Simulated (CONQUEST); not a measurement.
## LaTe: 7 runs along one coordinate

System: LaTe (Fm-3m, 4 atoms in the cell).
Method: Kohn-Sham DFT of a periodic cell, LDA, PseudoDojo NC PBEsol, no spin polarisation (CONQUEST 1.3).

The 7 runs differ only in the geometry, by an even scaling of the cell at fixed fractional positions. The structure derives from an entry of the Crystallography Open Database.

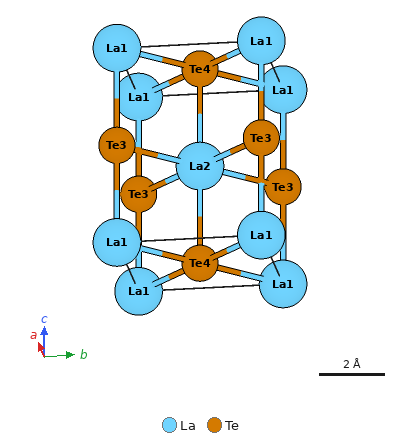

Figure 1. The structure of run 4 (ball-and-stick view of the cell of the calculation, seen at an oblique angle; atoms are numbered from 1 in the order of the input).

## Input of run 4
```
IO.Title LaTe
IO.Coordinates coords.dat
IO.FractionalAtomicCoords F
IO.Iprint 2
IO.Iprint_init 1
General.NumberOfSpecies 2
General.PseudopotentialType hamann
General.DistanceUnits A
General.FunctionalType 3
General.DifferentFunctional T
AtomMove.TypeOfRun static
AtomMove.FullStress T
Grid.PointsAlongX 36
Grid.PointsAlongY 36
Grid.PointsAlongZ 60
DM.SolutionMethod diagon
Diag.MPMesh T
Diag.GammaCentred T
Diag.MPMeshX 4
Diag.MPMeshY 4
Diag.MPMeshZ 3
Diag.kT 0.00099223
minE.SCTolerance 1e-6
SC.MaxIters 100
IO.AtomChargeOutput T
%block ChemicalSpeciesLabel
1 138.910 La
2 127.600 Te
%endblock
```

Command:
```bash
Conquest
```

Lattice vectors (Å) and fractional positions of run 4:
```
   4.550939    0.000000    0.000000
   0.000000    4.550939    0.000000
   0.000000    0.000000    6.436000
La  0.000000  0.000000  0.000000
La  0.500000  0.500000  0.500000
Te  0.000000  0.000000  0.500000
Te  0.500000  0.500000  0.000000
```

Run 3 has the same physical settings and fractional positions; its lattice vectors (Å) are:
```
   4.520395    0.000000    0.000000
   0.000000    4.520395    0.000000
   0.000000    0.000000    6.392804
```

## Results, with one run withheld

```tsv
run	volume per atom (Å³)	free energy per atom, from the lowest run given (meV)	pressure (GPa)
1	31.325	5.82	2.03
2	31.991	0.00	0.70
3	32.658	?	?
4	33.324	6.71	−2.07
5	33.991	17.53	−3.20
6	34.657	32.88	−4.16
7	35.324	51.99	−5.08
```

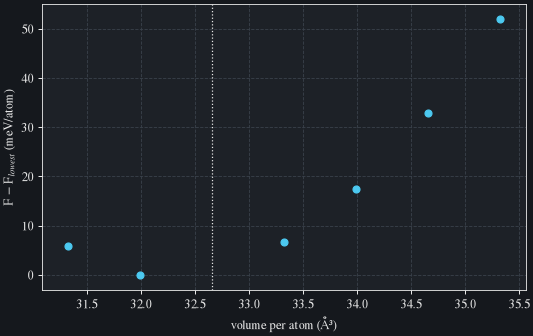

Figure 2. Free energy per atom of the runs given; the dotted line marks run 3.

Estimate the energy of run 3 from the others.

A cubic polynomial in V^(−2/3) (the Birch–Murnaghan form), fitted to the 6 runs given, misses them by at most 0.08 meV per atom. With x = V^(−2/3) − 0.09645 Å⁻², it reads F = 7.4314 − 7056.8 x + 1.5586e+06 x² + 8.4861e+06 x³ (meV per atom). At run 3 it gives 0.56 meV per atom, and the run itself gives 0.35. The slope of the fit gives a pressure −dF/dV of −0.82 GPa there, and the run prints −1.00 GPa. The two needn't agree exactly: the fit is approximate, and the printed stress carries an error of its own. The fit has its minimum at 32.263 Å³ per atom, where V d²F/dV² gives 69.4 GPa: the bulk modulus at this level, since symmetry fixes the shape and the positions.

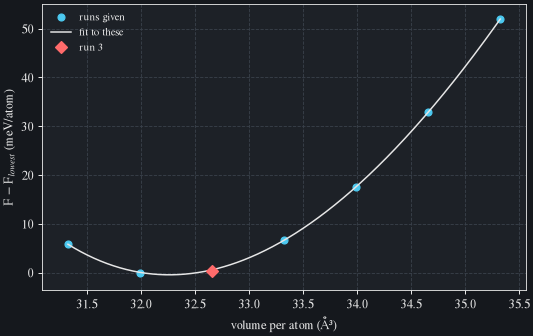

Figure 3. The fit and the withheld run.

## Some lines of the output (run 3)
```
[...]
      Using Fermi-Dirac smearing
          Free Energy (E-TS)               :      -279.620460386582067 Ha
          DFT Total Energy                 :      -279.615857788723531 Ha
          Free Energy (E-TS)               :      -279.617866771691183 Ha
          DFT Total Energy                 :      -279.616578566660451 Ha
          Free Energy (E-TS)               :      -279.617466532044659 Ha
          DFT Total Energy                 :      -279.616687557931584 Ha
          Free Energy (E-TS)               :      -279.617457388135733 Ha
          DFT Total Energy                 :      -279.616705674570596 Ha
          Free Energy (E-TS)               :      -279.617456528728951 Ha
          DFT Total Energy                 :      -279.616708282132095 Ha
      | Free Energy as E-TS      =      -279.617456528728951 Ha
      |* DFT total energy        =      -279.616708282132095 Ha
    force: Average pressure:     -1.00187404 GPa
```

Notes: Also noted for this run: read_and_write: Functional in input file differs to pseudopotential but proceeding: 3 -116133. Points of doubt noted for this run: output prints bohr positions as angstrom; potential of other functional. With a small basis of atomic orbitals these values can differ much from converged plane-wave results.

Time and hardware: 7 timed runs behind this (LDA equation of state) took 28 to 37 s of wall time each (median 30 s), on one thread of AMD EPYC 9R45 (Zen 5). The hosts were shared with other jobs.
